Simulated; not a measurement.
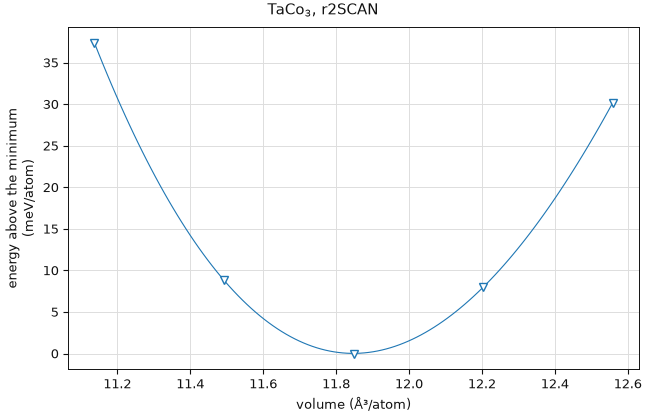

The picture above shows the energy above the minimum against volume for TaCo₃, space group Pm-3m (No. 221).

The given structure:
```
Ta Co
1.0
     3.61881    0.00000    0.00000
     0.00000    3.61881    0.00000
     0.00000    0.00000    3.61881
Ta Co
1 3
Cartesian
  0.0000 0.0000 0.0000
  0.0000 1.8094 1.8094
  1.8094 0.0000 1.8094
  1.8094 1.8094 0.0000
```

How it was computed, with an electronic-structure code: third-order Birch-Murnaghan fit to density functional energies at scaled volumes of the given relaxed cell, shape and atoms relaxed at each volume (as far as symmetry leaves them free); energies count from the fitted minimum; plane waves with PAW datasets, Γ-centred k mesh. Level: r2SCAN, collinear spin.

```tsv
setting	value
wave cutoff	500 eV
k mesh	12×12×12
occupations	Gaussian
smearing width	0.1 eV
```

From this curve and the settings, what does the calculation give for the pressure and largest moment at the same points?

The pressure falls from 17.83 GPa at volume 11.137 Å³/atom to −12.83 GPa at 12.559 Å³/atom, and changes sign near 11.85 Å³/atom. The largest moment rises from 0.80 μB at volume 11.137 Å³/atom to 0.89 μB at 12.559 Å³/atom.

```csv
volume (Å³/atom),pressure (GPa),largest moment (μB)
11.137,17.83,0.80
11.492,8.20,0.82
11.848,0.01,0.85
12.203,-6.95,0.87
12.559,-12.83,0.89
```

Keep in mind: state may not be the lowest.

Wall-clock times with 4 atoms in the input, where recorded: r2SCAN single point (4 runs), 94 s to 1.8 min each; r2SCAN cell relaxation, 3 min. They ran on one thread of Arm Neoverse V1. Launch command: `dft run input.yaml --threads 1 --pin off --max-ram 2560MiB --backend cpu --events-out ev --progress --plain --runs-dir out`. Each time covers all that its run computed. The hosts were shared, so the times are rough. The program was a development build.
